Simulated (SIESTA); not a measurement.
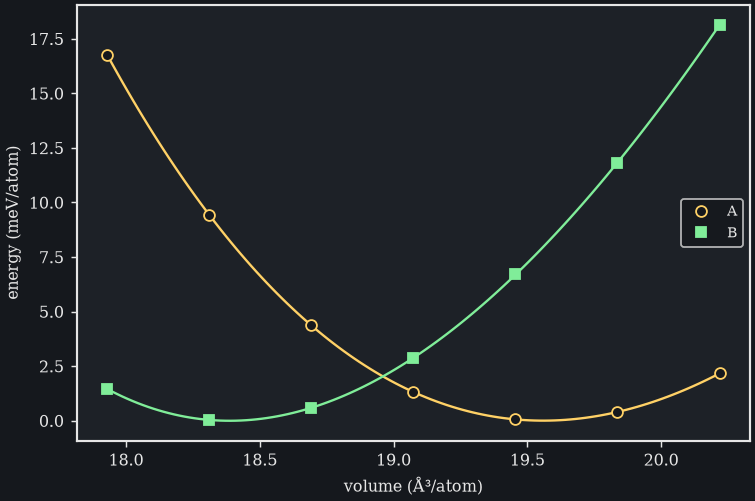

The figure compares two calculations of the energy against volume, each curve from its own zero. The first is for KF, space group Fm-3m (No. 225).

The cell holds 2 atoms.

Computed with SIESTA 5.4.2: DFT in numerical atomic orbitals with pseudopotentials, no spin polarisation; energies at scaled volumes of the given cell, shape and fractions fixed, counted from the fit's minimum, third-order Birch-Murnaghan fit. Level: PBEsol.

```csv
setting,value
k mesh,9×9×9
occupations,Fermi–Dirac
smearing width,0.05 eV
potentials,"PseudoDojo 0.4 standard, converted to PSML, two zetas on semicore shells"
program settings,"basis DZP, mesh cutoff 800 Ry"
```

In the second, the level changes from PBEsol to PBE.

### Which of A and B is the second calculation, and what did the change do?

A. The equilibrium volume rises from 18.39 to 19.56 Å³/atom (+6.4 %) and the bulk modulus falls from 38.9 to 33.3 GPa (−14 %).

For both, limits of the calculation: mulliken charges mean little with such far-reaching orbitals.

V0 and the bulk modulus come from third-order Birch–Murnaghan fits.

Time and hardware: 16 timed runs behind this (inputs of 2 atoms) took 29 s to 4 min of wall time each (median 33 s), on one thread of Arm Neoverse V2 or Intel Xeon 6975P-C (Granite Rapids). For example: PBEsol single point (7 runs), 29 to 35 s each; PBE equation of state, 4 min. Each time covers all that its run computed. The hosts were shared, so the times are rough.
